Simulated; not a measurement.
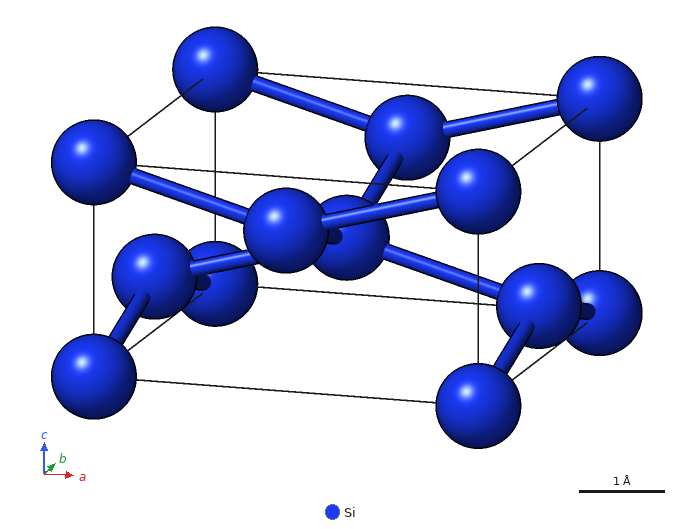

The figure gives a ball-and-stick picture of the atoms, viewed slightly off an axis. One conventional unit cell is framed, with atoms on its boundary repeated.

Cell dimensions are a = 4.76 Å, b = 4.76 Å, c = 2.61 Å, α = 90.00°, β = 90.00°, γ = 90.00°.

Bond cut-offs: Si–Si up to 2.58 Å (cut-off distances).

How many atoms make up the cell?

4 (silicon), counting shared atoms by their share.

State the lattice type.

Body-centred tetragonal.

What space-group symmetry does the structure have?

I4_1/amd (No. 141), with Si on 4a.

Structure type?

Β-tin type.

The cell started as a structure listed in the Materials Project. Atoms and cell were optimised with DFT LDA, scalar-relativistic, plane waves, PAW.

Run time: a run of the LDA cell relaxation behind this (2 atoms in its input) needed 1.8 min on one thread of Intel Xeon at 2.5 GHz (Skylake/Cascade Lake), with a peak memory of 0.45 GiB. The host was shared, so the time is rough. The program was a development build.
